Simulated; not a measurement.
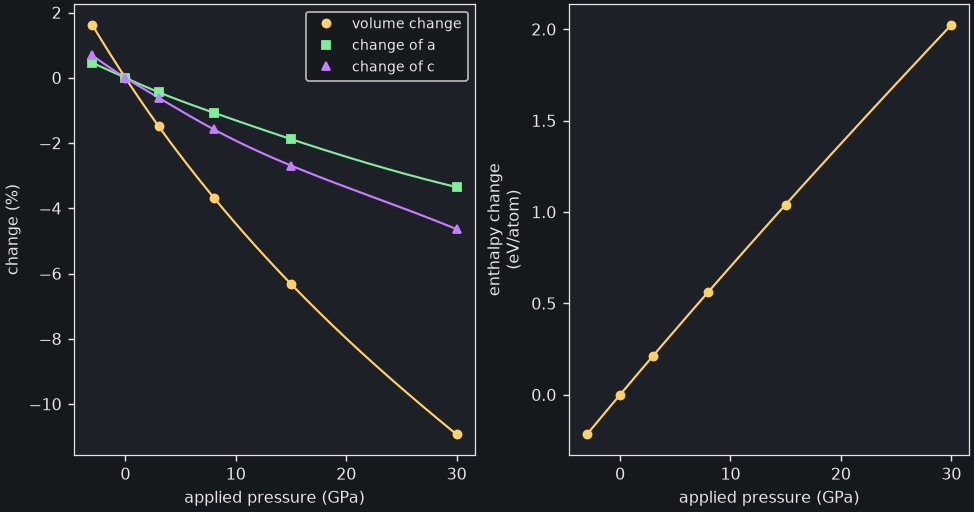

Plotted: volume change, change of a, change of c and enthalpy change against applied pressure for Ni₂Ge, space group P6_3/mmc (No. 194).

Cell as given: a = 3.978 Å, b = 3.978 Å, c = 5.037 Å, α = 90.00°, β = 90.00°, γ = 120.00°; 6 atoms.

Method: volume, enthalpy and cell of a crystal along a series of hydrostatic pressures at zero temperature, keeping its symmetry; changes are against the given cell; the k mesh follows the cell and the gap; plane waves with PAW datasets, Γ-centred k mesh; energies extrapolated to zero smearing. Level: r2SCAN, no spin polarisation.

| setting | value |
| --- | --- |
| wave cutoff | 500 eV |
| occupations | Gaussian |
| k mesh at zero pressure | 12×12×8 |
| smearing width at zero pressure | 0.1 eV |

The change of b equals the change of a.

What does the volume change do across the range?

It falls from 1.62 % at applied pressure −3 GPa to −10.93 % at 30 GPa.

How does the change of a vary with applied pressure?

It falls from 0.46 % at applied pressure −3 GPa to −3.35 % at 30 GPa.

How does the change of c vary with applied pressure?

It falls from 0.69 % at applied pressure −3 GPa to −4.64 % at 30 GPa.

Keep in mind: no spin polarisation, a magnetic state may lie lower.

Cost: 6 timed runs behind this (inputs of 6 atoms) took 3.4 to 7.6 min of wall time each (median 5.8 min), on one thread of Intel Xeon Platinum 8259CL (Skylake/Cascade Lake) or Intel Xeon at 2.5 GHz (Skylake/Cascade Lake). Of these: r2SCAN cell relaxation, 3.4 min. The hosts were shared with other jobs. The program was a development build.
